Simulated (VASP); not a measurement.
## Energy of TaAl3 along an even scaling of the cell

System: TaAl3 (I4/mmm, 4 atoms in the cell).
Method: Kohn-Sham DFT of a periodic cell, PBE, VASP PAW PBE potentials, recommended, no spin polarisation (VASP 6.6.1).

The 7 runs differ only in the geometry, by an even scaling of the cell at fixed fractional positions. The structure derives from an entry of the Crystallography Open Database.

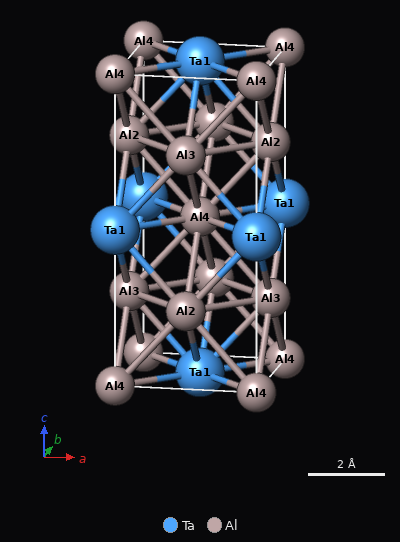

Figure 1. The structure of run 4 (ball-and-stick view of the cell 2 times as large as that of the calculation, set on its symmetry axes, seen slightly off an axis; atoms are numbered from 1 in the order of the input).

## INCAR of run 4
```
ALGO = Normal
EDIFF = 1E-7
ENCUT = 520
GGA = PE
ISIF = 2
ISMEAR = -1
LASPH = True
LCHARG = False
LREAL = False
LWAVE = False
NBANDS = 18
NELM = 100
PREC = Accurate
SIGMA = 0.05
```

## KPOINTS of run 4
```
k-points
0
Gamma
  10 10 10
```

## POSCAR of run 4
```
TaAl3
1.0
   -1.9206000000      1.9206000000      4.2701000000
    1.9206000000     -1.9206000000      4.2701000000
    1.9206000000      1.9206000000     -4.2701000000
Ta Al
1 3
Direct
    0.5000000000      0.5000000000      0.0000000000
    0.2500000000      0.7500000000      0.5000000000
    0.7500000000      0.2500000000      0.5000000000
    0.0000000000      0.0000000000      0.0000000000
```

Command:
```bash
cat potpaw_PBE.64/Ta_pv/POTCAR potpaw_PBE.64/Al/POTCAR > POTCAR
mpirun -np 1 vasp_std > vasp.out
```

Run 5 has the same physical settings and fractional positions; its lattice vectors (Å) are:
```
  -1.933320    1.933320    4.298380
   1.933320   -1.933320    4.298380
   1.933320    1.933320   -4.298380
```

## Results, with one run withheld

```tsv
run	volume per atom (Å³)	free energy per atom, from the lowest run given (meV)	pressure (GPa)
1	14.806	37.24	11.40
2	15.121	18.35	7.83
3	15.436	6.15	4.59
4	15.751	0.00	1.67
5	16.066	?	?
6	16.381	3.58	−3.37
7	16.696	12.32	−5.53
```

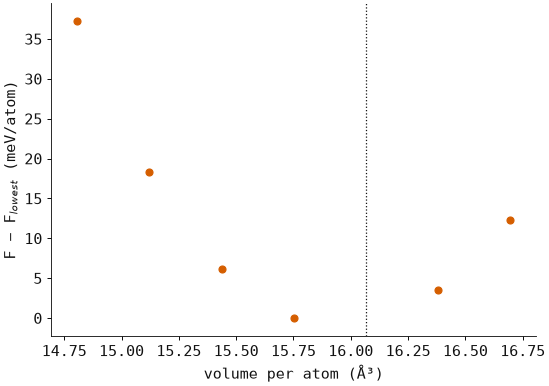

Figure 2. Free energy per atom of the runs given; the dotted line marks run 5.

What should run 5 give?

A cubic polynomial in V^(−2/3) (the Birch–Murnaghan form), fitted to the 6 runs given, misses them by under 0.01 meV per atom. With x = V^(−2/3) − 0.15966 Å⁻², it reads F = 0.96327 + 2179 x + 5.9463e+05 x² + 1.3175e+05 x³ (meV per atom). At run 5 it gives −0.68 meV per atom, and the run itself gives −0.68. The slope of the fit gives a pressure −dF/dV of −0.95 GPa there, and the run prints −0.97 GPa. The fit has its minimum at 15.949 Å³ per atom, where V d²F/dV² gives 132 GPa. Cell shape and fractional positions are held, so this is the stiffness under even scaling; the relaxed bulk modulus wasn't computed.

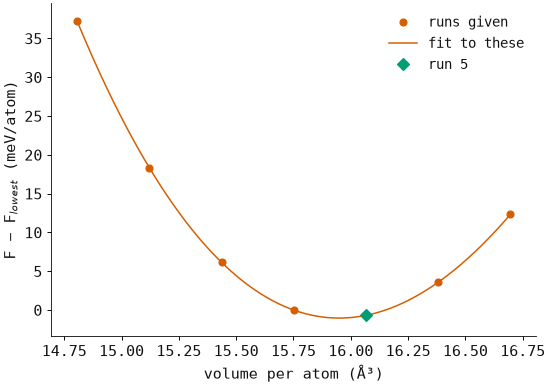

Figure 3. The fit and the withheld run.

## OSZICAR and lines of OUTCAR (run 5)
```
N       E                     dE             d eps       ncg     rms          rms(c)
DAV:   1     0.820764857412E+02    0.82076E+02   -0.92732E+03  3704   0.954E+02
DAV:   2    -0.223978984802E+02   -0.10447E+03   -0.10187E+03  4512   0.230E+02
DAV:   3    -0.250458565031E+02   -0.26480E+01   -0.26021E+01  4764   0.321E+01
DAV:   4    -0.250732907473E+02   -0.27434E-01   -0.27404E-01  4522   0.354E+00
DAV:   5    -0.250737675187E+02   -0.47677E-03   -0.47675E-03  4636   0.485E-01    0.138E+01
DAV:   6    -0.244169103022E+02    0.65686E+00   -0.24540E+00  4210   0.914E+00    0.595E+00
DAV:   7    -0.243399405987E+02    0.76970E-01   -0.18372E-01  3998   0.220E+00    0.298E+00
DAV:   8    -0.243163784560E+02    0.23562E-01   -0.31512E-02  4472   0.127E+00    0.314E-01
DAV:   9    -0.243160090797E+02    0.36938E-03   -0.12512E-03  4572   0.225E-01    0.129E-01
DAV:  10    -0.243159840744E+02    0.25005E-04   -0.20508E-04  4184   0.983E-02    0.256E-02
DAV:  11    -0.243159795296E+02    0.45448E-05   -0.23745E-05  4204   0.367E-02    0.634E-03
DAV:  12    -0.243159784308E+02    0.10988E-05   -0.35118E-06  4218   0.978E-03    0.175E-03
DAV:  13    -0.243159785550E+02   -0.12420E-06   -0.42124E-07  4272   0.376E-03    0.107E-03
DAV:  14    -0.243159785423E+02    0.12750E-07   -0.14695E-08  2118   0.861E-04
   1 F= -.24315979E+02 E0= -.24312923E+02  d E =-.611148E-02
[... from OUTCAR:]
  free energy    TOTEN  =       -24.31597854 eV
  energy without entropy =      -24.30986706  energy(sigma->0) =      -24.31292280
 E-fermi :   7.9047     XC(G=0): -11.0445     alpha+bet :-15.1859
  free  energy   TOTEN  =       -24.3159785423 eV
  energy  without entropy=      -24.3098670591  energy(sigma->0) =      -24.31292280
```

Notes: Spin–orbit coupling is left out, which matters for Ta.

Wall time of the runs with 4 atoms in the input: PBE single point, 92 s; PBE equation of state (6 runs), 92 s to 2 min each. They ran on one MPI rank of AMD EPYC 9R45 (Zen 5). This isn't a like-for-like benchmark. The hosts were shared, so the times are rough.
